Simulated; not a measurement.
```
Au Ti
1.0
     4.67548    0.00000    0.00000
     0.00000    2.92369    0.00000
     0.00000    0.00000    4.93502
Au Ti
2 2
Direct
  0.25000 0.50000 0.31577
  0.75000 0.50000 0.68423
  0.25000 0.00000 0.80890
  0.75000 0.00000 0.19110
```

Space group Pmma; a cell that goes back to a database of computed crystals (as listed there, or changed since), not necessarily the ambient phase; started from the TiAu prototype, which need not be the ambient phase.

These are results of an electronic-structure code, DFT PBE, spin-orbit coupling, plane waves, PAW, not measurements.

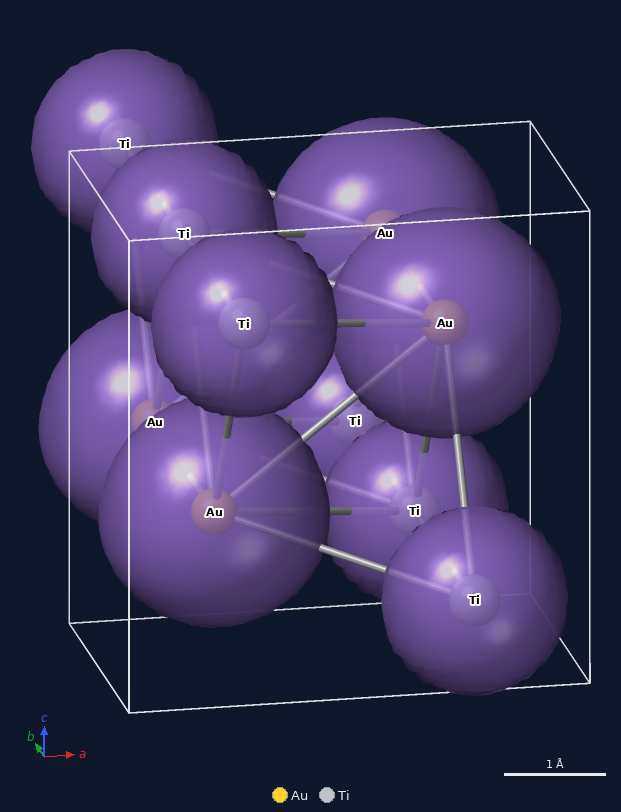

TiAu. Isosurface of the valence pseudo-density at 0.5 e/Å³ (purple), seen at an oblique angle. Sticks mark near contacts.

Core electrons are frozen (PAW), and the valence fields are smoothed inside the atomic spheres.

How is the density connected at this value?

Answer. At this value the density breaks into separate islands; it holds about 80 % of the electrons treated as valence (semicore included). It bridges none of the near contacts. It is pinched off along the sampled Ti–Au (2.82 Å), Au–Au (2.92 Å), Ti–Ti (2.92 Å) and Ti–Au (2.90 Å) contacts. On the grid the lowest density along these lines, outside the cores, is 0.24 e/Å³ (Ti–Au, 2.82 Å), 0.28 e/Å³ (Au–Au, 2.92 Å), 0.19 e/Å³ (Ti–Ti, 2.92 Å) and 0.22 e/Å³ (Ti–Au, 2.90 Å).

Timing: the run behind this (4 atoms in its input, 3 SCF iterations) took 7.3 min of wall time on 4 threads of Arm Neoverse V2, with a peak memory of 3.7 GiB. The command was `dft run input.yaml --threads 4 --pin off --max-ram 7168MiB --backend cpu --events-out ev --progress --plain --runs-dir out`. The host was shared, so the time is rough. The program was a development build.
